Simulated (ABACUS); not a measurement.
# Run report: Pd, band-structure run (part 2 of 2)

Pd (Fm-3m, 1 atom in the cell); Kohn-Sham DFT of a periodic cell, OLYP, PseudoDojo NC SR 0.5 PBE standard, no spin polarisation (ABACUS 3.10.1); cutoff 1115.67 eV, 10×10×10 k-mesh, fermi-dirac of 0.05 eV. The structure derives from an entry of the Crystallography Open Database.

Geometry of the input (Å; fractional positions):
```
0.0000  1.9465  1.9465
1.9465  0.0000  1.9465
1.9465  1.9465  0.0000
Pd 0.0000  0.0000  0.0000
```

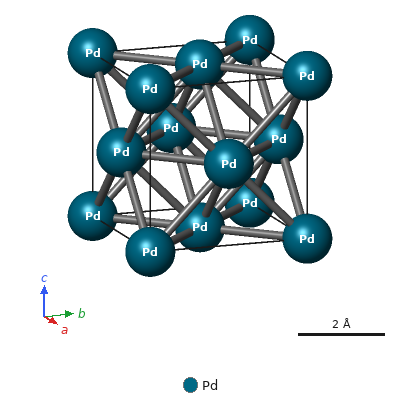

Fig. 1: The structure (ball-and-stick view of the cell 4 times as large as that of the calculation, set on its symmetry axes, seen slightly off an axis).

Log, continued:
```
 PW ALGORITHM --------------- ION=   1  ELEC=   3--------------------------------

 Density error is 0.00150280406168
                          Error Threshold = 0.000305138281277
----------------------------------------------------------
     Energy           Rydberg                 eV
----------------------------------------------------------
 E_KohnSham     -271.5931381669      -3695.2142167707
 E_Harris       -271.9909239298      -3700.6263697294
 E_Fermi        1.4613963251         19.8833170572
----------------------------------------------------------

 PW ALGORITHM --------------- ION=   1  ELEC=   4--------------------------------

 Density error is 1.67304323236e-05
                          Error Threshold = 8.34891145377e-06
----------------------------------------------------------
     Energy           Rydberg                 eV
----------------------------------------------------------
 E_KohnSham     -271.5934436317      -3695.2183728335
 E_Harris       -271.5710365855      -3694.9135093299
 E_Fermi        1.4495686724         19.7223935873
----------------------------------------------------------

 PW ALGORITHM --------------- ION=   1  ELEC=   5--------------------------------

 Density error is 1.36624076278e-05
                          Error Threshold = 9.2946846242e-08
----------------------------------------------------------
     Energy           Rydberg                 eV
----------------------------------------------------------
 E_KohnSham     -271.5934446066      -3695.2183860966
 E_Harris       -271.6239627506      -3695.6336067475
 E_Fermi        1.4512226438         19.7448970223
----------------------------------------------------------

 PW ALGORITHM --------------- ION=   1  ELEC=   6--------------------------------

 Density error is 3.97785953246e-08
                          Error Threshold = 7.59022645991e-08
----------------------------------------------------------
     Energy           Rydberg                 eV
----------------------------------------------------------
 E_KohnSham     -271.5934457520      -3695.2184016817
 E_Harris       -271.5941783034      -3695.2283685540
 E_Fermi        1.4503085452         19.7324600727
----------------------------------------------------------

 PW ALGORITHM --------------- ION=   1  ELEC=   7--------------------------------

 Density error is 2.7271660642e-09
                          Error Threshold = 2.20992196248e-10
----------------------------------------------------------
     Energy           Rydberg                 eV
----------------------------------------------------------
 E_KohnSham     -271.5934457576      -3695.2184017570
 E_KS(sigma->0) -271.5928817252      -3695.2107277026
 E_Harris       -271.5939892765      -3695.2257967113
 E_band         -10.1601413097       -138.2358142966
 E_one_elec     -78.8787987800       -1073.2011148033
 E_Hartree      52.2757555621        711.2481428997
 E_xc           -43.0652400461       -585.9326503652
 E_Ewald        -201.9240344288      -2747.3174313795
 E_entropy(-TS) -0.0011280648        -0.0153481087
 E_descf        0.0000000000         0.0000000000
 E_exx          0.0000000000         0.0000000000
 E_Fermi        1.4502913306         19.7322258560
----------------------------------------------------------

 charge density convergence is achieved
 final etot is -3695.2184018 eV
 EFERMI = 19.732225856 eV

 STATE ENERGY(eV) AND OCCUPATIONS    NSPIN == 1
 1/12 kpoint (Cartesian) = 0.0000 0.0000 0.0000 (1243 pws)
       1       -64.4943     0.00200000
       2       -29.9934     0.00200000
       3       -29.9934     0.00200000
       4       -29.9934     0.00200000
       5        12.7787     0.00200000
       6        16.9245     0.00200000
       7        16.9245     0.00200000
       8        16.9245     0.00200000
       9        18.5106     0.00200000
      10        18.5106     0.00200000
      11        37.3037        0.00000
      12        42.1035        0.00000
      13        42.1035        0.00000
      14        42.1035        0.00000
      15        47.0847        0.00000
      16        50.1488        0.00000
      17        50.1488        0.00000
      18        50.1488        0.00000
      19        55.7488        0.00000

 2/12 kpoint (Cartesian) = 0.025687 0.025687 0.025687 (1249 pws)
       1       -64.4892      0.0160000
       2       -30.0327      0.0160000
       3       -29.9989      0.0160000
       4       -29.9989      0.0160000
       5        13.1351      0.0160000
       6        16.8099      0.0160000
       7        17.0416      0.0160000
       8        17.0416      0.0160000
       9        18.4608      0.0160000
      10        18.4608      0.0160000
      11        37.6048        0.00000
      12        40.0492        0.00000
      13        42.4784        0.00000
      14        42.4784        0.00000
      15        47.5889        0.00000
      16        49.3917        0.00000
      17        49.3917        0.00000
      18        50.4499        0.00000
      19        54.9501        0.00000

 3/12 kpoint (Cartesian) = 0.051374 0.051374 0.051374 (1266 pws)
       1       -64.4757      0.0160000
       2       -30.1349      0.0160000
       3       -30.0136      0.0160000
       4       -30.0136      0.0160000
       5        14.0242      0.0160000
       6        16.7119      0.0160000
       7        17.2198      0.0160000
       8        17.2198      0.0160000
       9        18.4960      0.0160000
      10        18.4960      0.0160000
      11        36.2060        0.00000
      12        38.4872        0.00000
      13        43.3364        0.00000
      14        43.3364        0.00000
      15        45.9462        0.00000
      16        47.3759        0.00000
      17        47.3759        0.00000
      18        54.6412        0.00000
      19        54.6412        0.00000

 4/12 kpoint (Cartesian) = 0.077061 0.077061 0.077061 (1254 pws)
       1       -64.4591      0.0160000
       2       -30.2600      0.0160000
       3       -30.0315      0.0160000
       4       -30.0315      0.0160000
       5        14.6268      0.0160000
       6        17.1427      0.0160000
       7        17.1427      0.0160000
       8        17.5441      0.0160000
       9        18.9184      0.0160000
      10        18.9184      0.0160000
      11        32.5656        0.00000
      12        37.8698        0.00000
      13        43.2918        0.00000
      14        43.2918        0.00000
      15        46.1660        0.00000
      16        46.1660        0.00000
      17        46.6969        0.00000
      18        55.4039        0.00000
      19        55.4039        0.00000

 5/12 kpoint (Cartesian) = 0.10275 0.10275 0.10275 (1251 pws)
       1       -64.4456      0.0160000
       2       -30.3601      0.0160000
       3       -30.0461      0.0160000
       4       -30.0461      0.0160000
       5        14.5947      0.0160000
       6        16.9589      0.0160000
       7        16.9589      0.0160000
       8        19.4582      0.0159336
       9        19.4582      0.0159336
      10        19.5323      0.0157119
      11        29.0349    2.52611e-83
      12        36.9753        0.00000
      13        41.8698        0.00000
      14        41.8698        0.00000
      15        46.6985        0.00000
      16        46.6985        0.00000
      17        49.1501        0.00000
      18        56.8270        0.00000
      19        56.8270        0.00000

 6/12 kpoint (Cartesian) = 0.12844 0.12844 0.12844 (1224 pws)
       1       -64.4405     0.00800000
       2       -30.3981     0.00800000
       3       -30.0516     0.00800000
       4       -30.0516     0.00800000
       5        14.5256     0.00800000
       6        16.8784     0.00800000
       7        16.8784     0.00800000
       8        19.6959     0.00539315
       9        19.6959     0.00539315
      10        20.9110    4.61324e-13
      11        27.1602    2.42495e-67
      12        36.6189        0.00000
      13        41.2250        0.00000
      14        41.2250        0.00000
      15        47.0111        0.00000
      16        47.0111        0.00000
      17        50.6983        0.00000
      18        57.7573        0.00000
      19        57.7573        0.00000

[... levels at 6 further k points ...]

------------------------------------------------------------------------------------------
 TOTAL-FORCE (eV/Angstrom)
------------------------------------------------------------------------------------------
                       Pd1         0.0000000000         0.0000000000         0.0000000000
------------------------------------------------------------------------------------------

----------------------------------------------------------------
 TOTAL-STRESS (KBAR)
----------------------------------------------------------------
        58.6899110342         0.0000000000         0.0000000000
         0.0000000000        58.6899110342        -0.0000000000
         0.0000000000        -0.0000000000        58.6899110342
----------------------------------------------------------------
 TOTAL-PRESSURE: 58.689911 KBAR

 --------------------------------------------
 !FINAL_ETOT_IS -3695.2184017569570642 eV
 --------------------------------------------
```

Standard output:
```
ABACUS v3.10.1

               Atomic-orbital Based Ab-initio Computation at UStc

 dft_functional readin is: GGA_X_OPTX+GGA_C_LYP
 dft_functional in pseudopot file is: PBE
 Please make sure this is what you need

%%%%%%%%%%%%%%%%%%%%%%%%%%%%%%%%%%%%%%%%%%%%%%%%%%%%%%%%%%%%%%%%%%%%%%%%%%%%%%%%%%%%%%%%%%%%%%%%%%%%%%%%%
 Warning: the number of valence electrons in pseudopotential > 10 for Pd: [Kr] 4d10
 Pseudopotentials with additional electrons can yield (more) accurate outcomes, but may be less efficient.
 If you're confident that your chosen pseudopotential is appropriate, you can safely ignore this warning.
%%%%%%%%%%%%%%%%%%%%%%%%%%%%%%%%%%%%%%%%%%%%%%%%%%%%%%%%%%%%%%%%%%%%%%%%%%%%%%%%%%%%%%%%%%%%%%%%%%%%%%%%%

 UNIFORM GRID DIM        : 30 * 30 * 30
 UNIFORM GRID DIM(BIG)   : 30 * 30 * 30

 OPTX untested please test,func,idGGA_X_OPTX 110
func,idGGA_C_LYP 131

 OPTX untested please test,
 ---------------------------------------------------------
 Self-consistent calculations for electrons
 ---------------------------------------------------------
 SPIN    KPOINTS         PROCESSORS  THREADS
 1       47              4           4
 ---------------------------------------------------------
 Use plane wave basis
 ---------------------------------------------------------
 ELEMENT NATOM       XC
 Pd      1
 ---------------------------------------------------------
 Initial plane wave basis and FFT box
 ---------------------------------------------------------
 -------------------------------------------
 SELF-CONSISTENT :
 -------------------------------------------
 START CHARGE      : atomic
 ITER       ETOT/eV          EDIFF/eV         DRHO
 DA1     -3.69464706e+03   0.00000000e+00   1.3411e-01
 DA2     -3.69503927e+03  -3.92212793e-01   5.4925e-02
 DA3     -3.69521422e+03  -1.74943709e-01   1.5028e-03
 DA4     -3.69521837e+03  -4.15606278e-03   1.6730e-05
 DA5     -3.69521839e+03  -1.32631655e-05   1.3662e-05
 DA6     -3.69521840e+03  -1.55851089e-05   3.9779e-08
 DA7     -3.69521840e+03  -7.52234320e-08   2.7272e-09
----------------------------------------------------------------
 TOTAL-STRESS (KBAR)
----------------------------------------------------------------
        58.6899110342         0.0000000000         0.0000000000
         0.0000000000        58.6899110342        -0.0000000000
         0.0000000000        -0.0000000000        58.6899110342
----------------------------------------------------------------
 TOTAL-PRESSURE: 58.689911 KBAR
```

Summary:

```csv
quantity,value
outcome,converged
space group (tolerance 0.01 Å),Fm-3m (225)
electrons treated,18
free energy,−3695.2184 eV
Fermi energy of the self-consistent step,19.732 eV
gap on the k-point mesh,none (metallic)
pressure,5.87 GPa
largest force (length of the vector),under 0.001 eV/Å
```

The cell is under a pressure of 5.9 GPa at this level, so it is not at its volume of zero pressure.

Hardware used: 4 MPI ranks of Intel Xeon Platinum 8223CL (Skylake/Cascade Lake). The host was shared with other jobs.
